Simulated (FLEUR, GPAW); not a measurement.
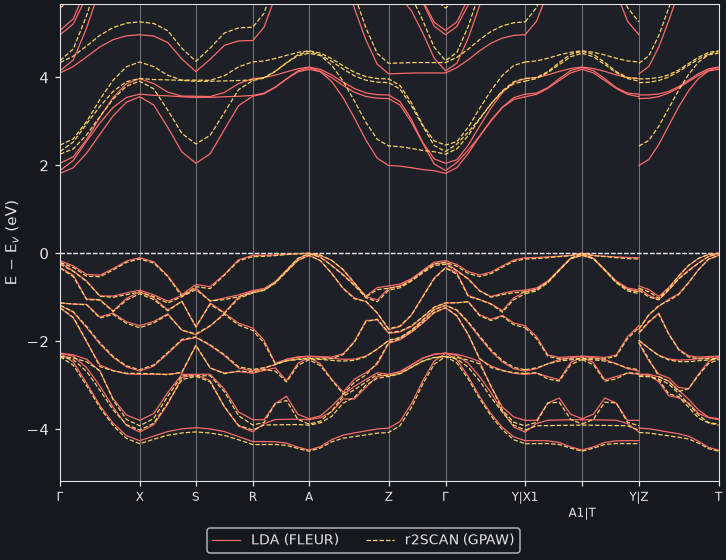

Band structures of BaTiO3, space group Amm2 (No. 38), 5 atoms in the primitive cell (a = 3.99 Å, b = 4.02 Å, c = 4.02 Å, α = 89.83°, β = 90.00°, γ = 90.00°), by two methods on the same cell. Each is counted from its own valence-band top.

> What changes from one method to the other?

LDA (FLEUR) gives a gap of 1.82 eV along the path and r2SCAN (GPAW) gives a gap of 2.25 eV along the path. Over the top 3 filled bands the two differ by 0.02 eV on average.

Settings. LDA (FLEUR): all-electron, no spin polarisation, no spin-orbit coupling, 7×7×7 k mesh, Fermi-Dirac smearing of 0.05 eV (FLEUR). r2SCAN (GPAW): GPAW PAW data sets (gpaw-data 1.2.1), no spin polarisation, no spin-orbit coupling, 5×5×5 k mesh, 800 eV cutoff, Fermi-Dirac smearing of 0.05 eV (GPAW 26.7.0).

In reduced coordinates of the cell that was run, X is (0, 0.499, −0.499), S is (0, 0, −0.5), R is (−0.5, 0, −0.5), A is (−0.5, 0.499, −0.499), Z is (−0.5, 0, 0), Y is (0, −0.5, −0.5), X1 is (0, −0.499, −0.501), A1 is (−0.5, −0.499, −0.501) and T is (−0.5, −0.5, −0.5). Bands are joined in order of energy. The two runs differ in program as well. LDA, GGA and most meta-GGA functionals understate gaps. r2SCAN (GPAW): the PAW data sets were made with another functional.

Wall times with 5 atoms in the input: r2SCAN band structure in GPAW, 16 min on one thread of Intel Xeon at 2.5 GHz (Skylake/Cascade Lake). The hosts were shared with other jobs.
